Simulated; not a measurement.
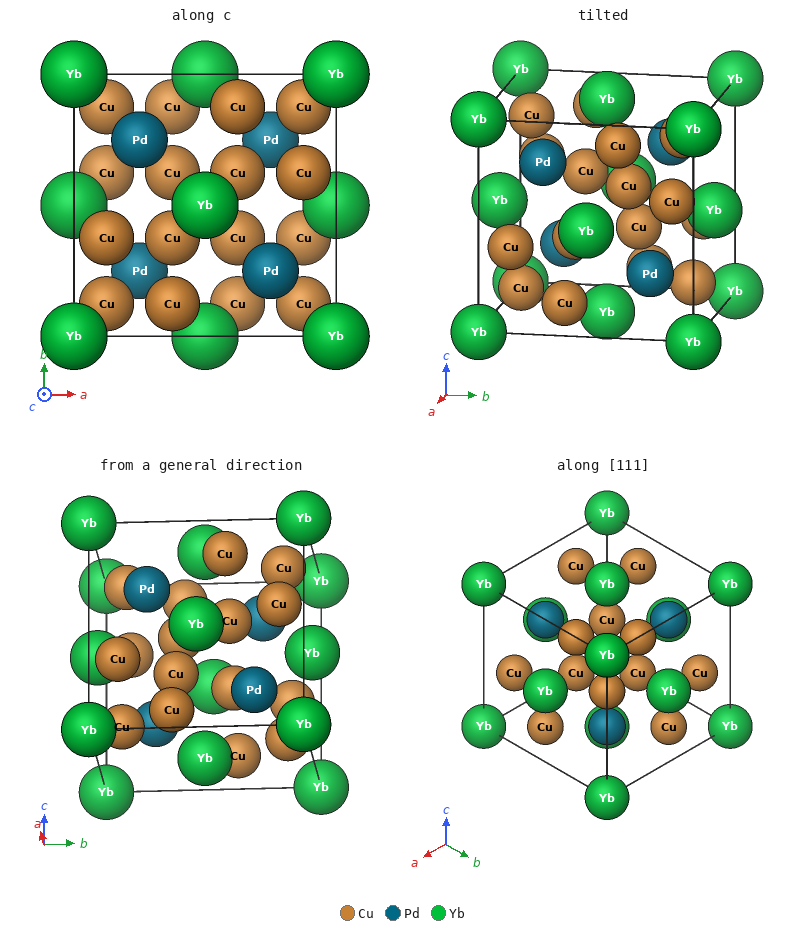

Crystal structure, spheres-only style, seen along the c axis, slightly off an axis, from a general direction and along [111]. The lines enclose the conventional unit cell; boundary atoms appear with their images.

> What composition does the cell have?

YbCu$_{4}$Pd. The cell holds 4 Yb, 16 Cu, 4 Pd, counting shared atoms by their share.

> What lattice type does the structure have?

Face-centred cubic.

The structure was taken from a structure listed in the Materials Project. Earlier steps of the study, as a rule a relaxation of our own, may have changed the cell and positions, so they can lie some per cent off the listed ones. It was run through an electronic-structure code as a DFT input.

Time and hardware: the PBE single point behind this (24 atoms in its input) needed 12 s of wall time on 8 threads of AMD EPYC 7R43 (Zen 3), with a peak memory of 2.2 GiB. The host was shared, so the time is rough. The program was a development build.
